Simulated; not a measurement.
**C: single-point calculation (part 2 of 2)**

Continued. System: C (slab, 9 atoms in the cell). Method: DFT PBEsol, scalar-relativistic, plane waves, PAW, no spin polarisation; cutoff 420 eV, 12×4×1 k-mesh, Gaussian smearing of 0.1 eV. The structure derives from a Materials Project entry. It belongs to a series of runs on one base structure; here: C lifted by -0.30 A from its best place.

Geometry of the input (Å; fractional positions):
```
2.4588  0.0000  0.0000
-1.2294  8.7849  0.0000
0.0000  0.0000  25.8863
C  0.0392  0.0783  0.3284
C  0.5490  0.0979  0.3550
C  0.5685  0.1371  0.4082
C  0.0783  0.1567  0.4348
C  0.0983  0.1967  0.4884
C  0.6081  0.2162  0.5145
C  0.6289  0.2577  0.5696
C  0.1376  0.2752  0.5927
C  0.1376  0.2752  0.6353
```

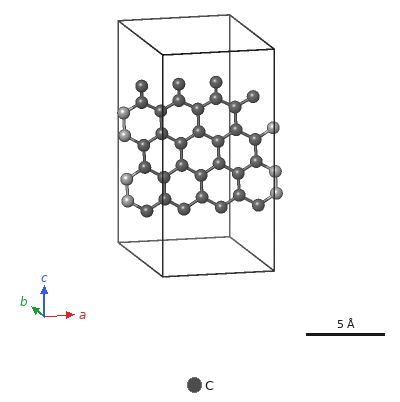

Figure 1. The input geometry (ball-and-stick view of the 3 repeat of the cell, with the vacuum cut short, seen slightly off an axis; neighbours outside the cell are drawn fainter). An atom can appear more than once, as a periodic image.

```
WARN: The output density's exchange-correlation potential varies sharply where the density is thin. Do not read a vacuum level from v_tot or v_xc, or from such a field of the output density. On a cell that repeats whose density bears no net charge and no dipole along the vacuum's axis use v_es (v_loc + v_h of the components); under efield.dipole_correction with no amplitude use v_es + v_field, which holds any external_charges[].barrier, or the levels of the report's work_function block, which leave it out; under a non-zero efield.amplitude the vacuum is tilted and has no level; on a cell that repeats and bears such a dipole with no correction it is tilted too, and efield.dipole_correction with no amplitude gives each side of its ramp a level where efield: is served; in a cell that repeats whose density bears a net charge (total_charge, or a fill off its count) it is curved and has none; of a slab under crystal.periodic whose density bears no net charge use v_es, which has a level on each side, short of where the two are joined; of another it falls or rises all the way out and has none; of a slab beside external_charges read slab_vacuum_level instead, which it has where they leave it neutral. The grid or the basis barely resolves most such structure, and the values can differ between equally converged runs; as a rule a tighter scf.convergence.dr2_threshold does not remove it. Where the density itself ripples (under the LDA too) a higher basis.ecutwfc lessens it. The files hold the spikes' plane waves up to the density's cutoff. Files: v_tot_of_output_density and the like, and their columns of v_z.tsv (output.write_potential); v_xc_of_output_density and the like, and their columns of v_comp_z.tsv (output.write_potential_components). Measured: with its Gaussian average of σ = 0.25 Å subtracted twice, the exchange-correlation potential is over 0.1 eV at 1809 of the grid points where the equally averaged density (valence and model cores) is under 1e-3 e/Å³, and 0.934 eV at the most among them, at an averaged density of 3.7e-6 e/Å³. The input density's (outcome.potential() and, of a run that writes arrays, v_tot and v_xc) is over 0.1 eV, so measured, at 1555 points of its own thin density, 0.649 eV at the most. See output.write_potential in the manual, Limitations
SCF converged after 20 iterations
Free energy (F): -2208.477431 eV
Harris-Foulkes:  -2208.477431 eV  (|F-HF|=3.49e-9)
Internal energy: -2208.419129 eV  (E = F + TS)
E sigma→0 (E₀):  -2208.448280 eV
Entropy (-TS):   -0.058302 eV (-6.478 meV/atom)
Fermi energy:    -4.045060 eV
Dipole field:    D = -0.014319 V/Å  (p = -0.044248 e·Å, saw-weighted, corrected)
Work function:   Φ+ = 6.4142 eV   Φ− = 6.0435 eV
Levels:          The Fermi level and band energies are counted from a zero that moves with the ramp; work functions are not
--- Per-component energies (eV) ---
  E_band       = -462.903500
  E_kinetic    = 816.915472
  E_local      = -14698.749043  (includes V_loc(G=0)·N_el)
  E_nonlocal   = 255.052476
  E_hartree    = 6877.565424
  E_xc         = -425.660720
  E_vxc        = -528.447509  (∫ρ·V_xc dr)
  E_paw        = -859.666064  (= ΣΔE_a)
  E_vpaw       = -62.796543  (= ΣTr[D̂ρ^β])
  E_aug_tail   = 0.000073  (compensation charges beyond the density's cutoff)
  E_efield     = 0.000317  (sawtooth field / dipole correction)
  E_vefield    = -0.013955  (∫n·V_field dr)
  E_ewald      = 5825.933031
  E_core_change = 0.189905  (= ΣΔE_core)
  E_smearing   = -0.058302  (= −TS)
  E_closure    = -0.000000  (closes the sum)
  Σ components = -2208.477431   (vs F -2208.477431, Δ=0.00e0)
--- Forces (eV/Å), atoms counted from 1 ---
  atom   1  C     -0.00000138     0.37094545     1.49656148
  atom   2  C      0.00000937    -0.56536633    -2.26257845
  atom   3  C     -0.00000539     0.18647724     0.78035401
  atom   4  C      0.00000415     0.13458725     0.49802596
  atom   5  C     -0.00001030    -0.27917258    -1.00371694
  atom   6  C      0.00001188     0.58923349     2.36079920
  atom   7  C      0.00001127    -0.97021219    -7.65787128
  atom   8  C     -0.00001329     0.08683116   -21.26630238
  atom   9  C     -0.00000699     0.44665698    27.05483344
  max |Σ_I F_I| component: 1.05e-4 eV/Å
--- Stress (GPa, compression-positive) ---
        1.050433       0.000038       0.000016
        0.000038      -0.012321       0.038397
        0.000016       0.038397       8.677854
  P = ⅓ Tr σ = 3.2387 GPa (32.387 kbar)
--- Band table (eV; the first three rows and the last of 26) ---
  k-point 0: bands = ["-24.2045", "-23.0951", "-21.6918", "-19.6566", "-17.4188", "-14.4014", "-12.0839", "-11.6325", "-11.2296", "-10.9671", "-10.1013", "-9.4755", "-8.8578", "-8.5392", "-7.4761", "-7.4243", "-6.7822", "-4.0899", "-4.0210", "-0.5628", "-0.4266", "-0.2497", "0.5948", "1.5834", "1.6837", "2.0479", "2.1174"]
  k-point 1: bands = ["-24.2045", "-23.0951", "-21.6918", "-19.6566", "-17.4188", "-14.4014", "-12.0840", "-11.6324", "-11.2296", "-10.9671", "-10.1013", "-9.4755", "-8.8578", "-8.5392", "-7.4761", "-7.4244", "-6.7822", "-4.0900", "-4.0208", "-0.5522", "-0.2691", "-0.2497", "0.7496", "1.0281", "1.6199", "1.9217", "2.1689"]
  k-point 2: bands = ["-24.2045", "-23.0951", "-21.6918", "-19.6566", "-17.4188", "-14.4014", "-12.0841", "-11.6324", "-11.2297", "-10.9672", "-10.1012", "-9.4755", "-8.8578", "-8.5392", "-7.4762", "-7.4245", "-6.7822", "-4.0902", "-4.0205", "-0.5494", "-0.2495", "0.1402", "0.3360", "1.1075", "1.2866", "1.9365", "2.1365"]
  k-point 25: bands = ["-20.6858", "-19.6702", "-19.0363", "-18.7140", "-17.2962", "-17.2196", "-15.6473", "-15.3631", "-14.1498", "-12.7148", "-11.6035", "-11.1464", "-7.9974", "-7.0554", "-6.7779", "-6.4455", "-4.7971", "-4.7078", "-4.3489", "-3.2987", "-2.6467", "-2.0197", "-1.4500", "1.4103", "4.1810", "4.8644", "5.6331"]
```

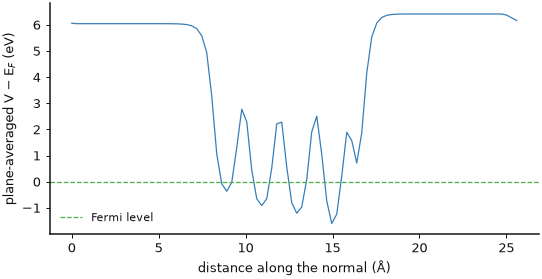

Figure 2. Plane average of the electrostatic potential energy of an electron across the cell, from the Fermi level. The vacuum level lies 6.41 eV above the Fermi level on the upper side and 6.04 eV on the lower.

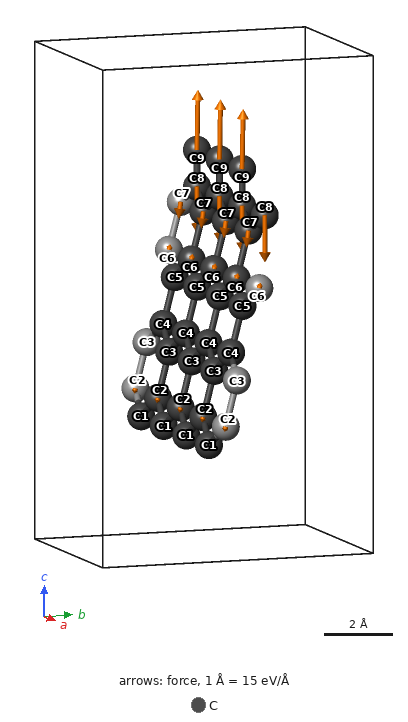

Figure 3. Forces on the atoms as orange arrows (ball-and-stick view of the 3 repeat of the cell, with the vacuum cut short, seen slightly off an axis; neighbours outside the cell are drawn fainter; atoms are numbered from 1 in the order of the input); the smallest are left out. The largest act on C9 (27.06 eV/Å); C8 (21.27 eV/Å). The geometry is not a stationary point of this energy.

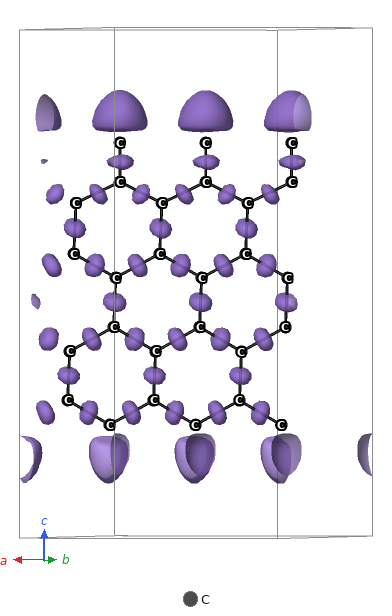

Figure 4. Isosurface of the ELF at 0.85 (purple), seen at an oblique angle. Core shells and regions of very low density are left out. Sticks mark near contacts. Along the contacts the grid gives the following. C–C (1.10 Å): the ELF peaks at about 0.95 between the atoms (inside overlapping PAW spheres, so only a guide); a double or triple bond. The fields are those of the smooth PAW valence density.

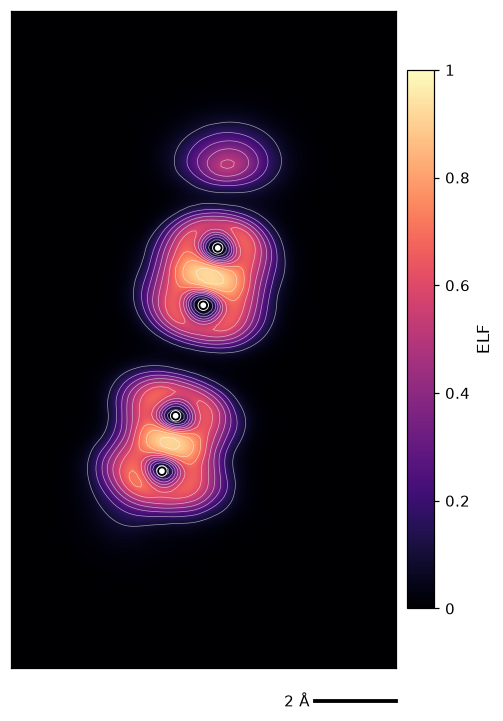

Figure 5. ELF on the (100) plane of the calculation cell, a cut from vacuum to vacuum. Circles mark the nuclei in the plane (C).

## Results in brief

- outcome: converged
- electrons treated: 36
- free energy: −2208.4774 eV
- work function, top face: 6.41 eV
- work function, bottom face: 6.04 eV
- Fermi energy: −4.045 eV
- gap on the k-point mesh: none (metallic)
- work function (upper face): 6.41 eV
- largest force (length of the vector): 27.059 eV/Å
- wall time: 68 s (CPU time 2.2 min)
- peak memory: 0.78 GiB

## Notes

The program warns: the k-point mesh lowers the symmetry that the run can use; the exchange-correlation potential is rough where the density is thin.

Hardware: 2 threads of Intel Xeon at 2.5 GHz (Skylake/Cascade Lake). The host was shared, and the program was a development build.
